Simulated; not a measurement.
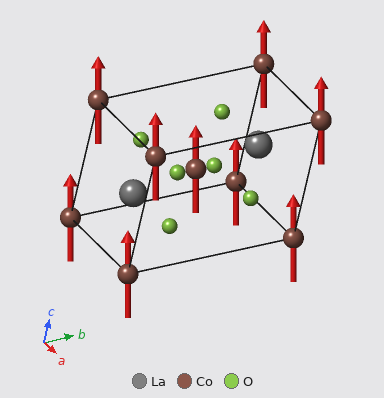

The figure gives a spheres-only picture of the atoms, viewed slightly off an axis. Lines trace the edges of the simulation cell. Arrows are the site magnetic moments above 0.25 μB (those induced on non-metal atoms are left out); longer means larger, and red and blue are up and down (without spin-orbit coupling the axis itself is arbitrary).

This is the state reached for LaCoO$_{3}$. Method: DFT PBE, scalar-relativistic, plane waves, PAW; an energy cutoff of 420 eV, Brillouin-zone sampling on a 6×6×6 mesh, Gaussian smearing of 0.05 eV, collinear spins.

Q: Describe the spin arrangement.

A: Ferromagnetic (within this cell). Site moments: 2 Co +1.2 μB. The net spin moment of the whole cell is 2.8 μB, including what lies between the atoms and on sites without an arrow.

The starting point was a structure based on an entry of the Crystallography Open Database. It was relaxed at fixed volume with DFT PBE, scalar-relativistic, plane waves, PAW.

The PBE fixed-volume relaxation behind this (10 atoms in its input) needed 19 s of wall time on 4 threads of Intel Xeon 6975P-C (Granite Rapids), with a peak memory of 0.79 GiB. The host was shared with other jobs. The program was a development build.
